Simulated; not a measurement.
ZrO₂: single-point calculation

The run: single-point calculation of ZrO₂ (P2₁/c, 24 atoms in the cell). Method and program: DFT, PBEsol, plane waves, PAW.

The structure derives from a Materials Project entry.

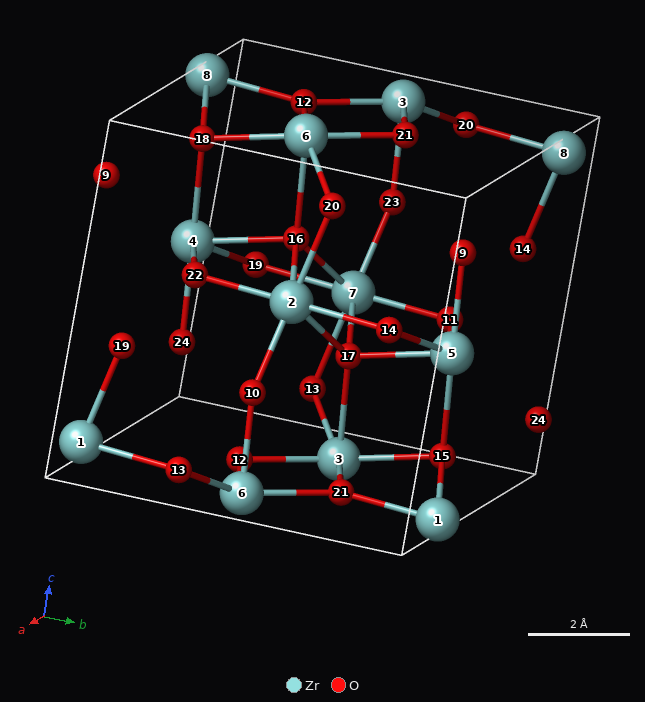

Fig. 1: The structure as given in the input (ball-and-stick view of the cell of the calculation, seen slightly off an axis; atoms are numbered from 1 in the order of the input). An atom can appear more than once, as a periodic image. Near neighbours in the periodic cell (some may lie outside the picture): Zr has 7 O at 2.05 to 2.25 Å; O has 3 Zr at 2.05 to 2.15 Å; O has 4 Zr at 2.15 to 2.25 Å.

Input
```yaml
crystal:
  lattice:
    - [4.2511902076, 0.0, 5.2149596092]
    - [-5.128211332, 5.2112573427, 0.0073772858]
    - [-5.128211332, -5.2112573427, 0.0073772858]
  atoms:
    - { symbol: ZRx, position: [0.7906128987, 0.0122793735, 0.0555228828] }
    - { symbol: Zr, position: [0.7906128987, 0.5122793735, 0.5555228828] }
    - { symbol: Zr, position: [0.2906128987, 0.5555228828, 0.0122793735] }
    - { symbol: Zr, position: [0.2906128987, 0.0555228828, 0.5122793735] }
    - { symbol: Zr, position: [0.7093871013, 0.9444771172, 0.4877206265] }
    - { symbol: Zr, position: [0.7093871013, 0.4444771172, 0.9877206265] }
    - { symbol: Zr, position: [0.2093871013, 0.4877206265, 0.4444771172] }
    - { symbol: Zr, position: [0.2093871013, 0.9877206265, 0.9444771172] }
    - { symbol: O, position: [0.8412523192, 0.9673298513, 0.8038961587] }
    - { symbol: O, position: [0.8412523192, 0.4673298513, 0.3038961587] }
    - { symbol: O, position: [0.3412523192, 0.8038961587, 0.4673298513] }
    - { symbol: O, position: [0.3412523192, 0.3038961587, 0.9673298513] }
    - { symbol: O, position: [0.0203441721, 0.3633429381, 0.1056158405] }
    - { symbol: O, position: [0.0203441721, 0.8633429381, 0.6056158405] }
    - { symbol: O, position: [0.4796558279, 0.8943841595, 0.1366570619] }
    - { symbol: O, position: [0.4796558279, 0.3943841595, 0.6366570619] }
    - { symbol: O, position: [0.5203441721, 0.6056158405, 0.3633429381] }
    - { symbol: O, position: [0.5203441721, 0.1056158405, 0.8633429381] }
    - { symbol: O, position: [0.9796558279, 0.1366570619, 0.3943841595] }
    - { symbol: O, position: [0.9796558279, 0.6366570619, 0.8943841595] }
    - { symbol: O, position: [0.6587476808, 0.6961038413, 0.0326701487] }
    - { symbol: O, position: [0.6587476808, 0.1961038413, 0.5326701487] }
    - { symbol: O, position: [0.1587476808, 0.5326701487, 0.6961038413] }
    - { symbol: O, position: [0.1587476808, 0.0326701487, 0.1961038413] }
basis:
  ecutwfc: 420
  xc_grid: 2
kpoints:
  mp_grid: { grid: [2, 2, 2], shift: [0.5, 0.5, 0.5] }
hamiltonian:
  xc: pbesol
scf:
  occupations: { method: gaussian, width: 0.02 }
  max_iter: 100
output:
  forces: true
  eigenvalues: true
  stress: true
```

Launched with:
```bash
dft run input.yaml --threads 8 --pin off --max-ram 16384MiB --backend cpu --events-out ev --progress --plain --runs-dir out
```

What the program printed
```
Error: YAML parse error: error: line 7 column 17: `ZRx` is not an element symbol (H … Og, case-exact)
 --> <input>:7:17
  |
5 |     - [-5.128211332, -5.2112573427, 0.0073772858]
6 |   atoms:
7 |     - { symbol: ZRx, position: [0.7906128987, 0.0122793735, 0.0555228828] }
  |                 ^ `ZRx` is not an element symbol (H … Og, case-exact)
8 |     - { symbol: Zr, position: [0.7906128987, 0.5122793735, 0.5555228828] }
9 |     - { symbol: Zr, position: [0.2906128987, 0.5555228828, 0.0122793735] }
  |
```

What the run reported

- outcome: refused by the program
- space group (tolerance 0.01 Å): P2₁/c (14)
- hardware: 8 threads of Arm Neoverse V1, 24 GiB of memory available, shared host

A setting was made wrong on purpose: an unknown element (`crystal.atoms[0].symbol`). The program refused the input: “YAML parse error: error: line 7 column 17: `ZRx` is not an element symbol (H … Og, case-exact) --> <input>:7:17 | 5 | - [-5.128211332, -5.2112573427, 0.0073772858] 6 | atoms: 7 | - { symbol: ZRx, position: [0.7906128987, 0.0122793735, 0.0555228828] } | ^ `ZRx` is not an element symbol (H … Og, case-exact) 8 | - { …”

Cost: the run behind this (24 atoms in its input) lasted 0.02 s of wall time on 8 threads of Arm Neoverse V1. The machine was shared, and the program was a development build.
